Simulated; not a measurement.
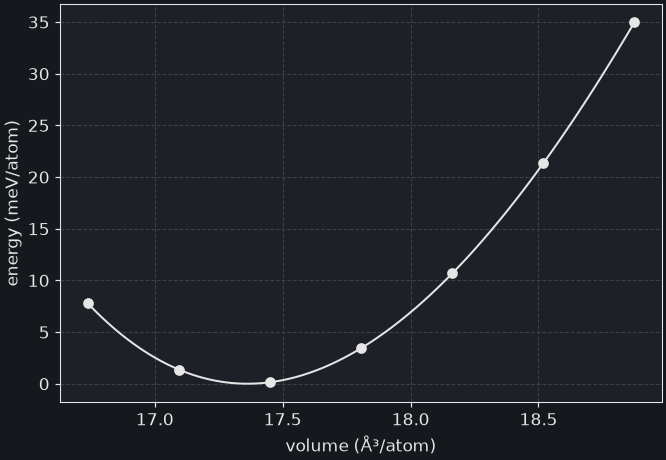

The picture above shows the energy against volume for Ag, space group P6_3/mmc (No. 194).

The given structure:
```
CELL_PARAMETERS angstrom
2.93000 0.00000 0.00000
-1.46500 2.53745 0.00000
0.00000 0.00000 4.79000
ATOMIC_POSITIONS crystal
Ag 0.66667 0.33333 0.75000
Ag 0.33333 0.66667 0.25000
```

Method: plane-wave DFT, no spin polarisation; energies at scaled volumes of the given cell, shape and fractions fixed, counted from the fit's minimum, third-order Birch-Murnaghan fit. Level: r2SCAN.

- k mesh: 10×10×6
- occupations: Fermi–Dirac
- smearing width: 0.05 eV
- potentials: built-in PAW
- wave cutoff: 500 eV
- density cutoff: 2000 eV

From this curve and the settings, what does the calculation give for the pressure at the same points?

The pressure falls from 4.16 GPa at volume 16.74 Å³/atom to −6.74 GPa at 18.87 Å³/atom, and changes sign near 17.37 Å³/atom.

```csv
volume (Å³/atom),pressure (GPa)
16.74,4.16
17.09,1.66
17.45,-0.51
17.81,-2.41
18.16,-4.06
18.52,-5.50
18.87,-6.74
```

Keep in mind: the atomic fractions, and in a volume scan the shape, are frozen while scaling, which makes layered, chain and framework solids too stiff.

The r2SCAN equation of state behind this (2 atoms in its input) took 41 s of wall time on 2 threads of Intel Xeon at 2.5 GHz (Skylake/Cascade Lake). The host was shared, and the program was a development build.
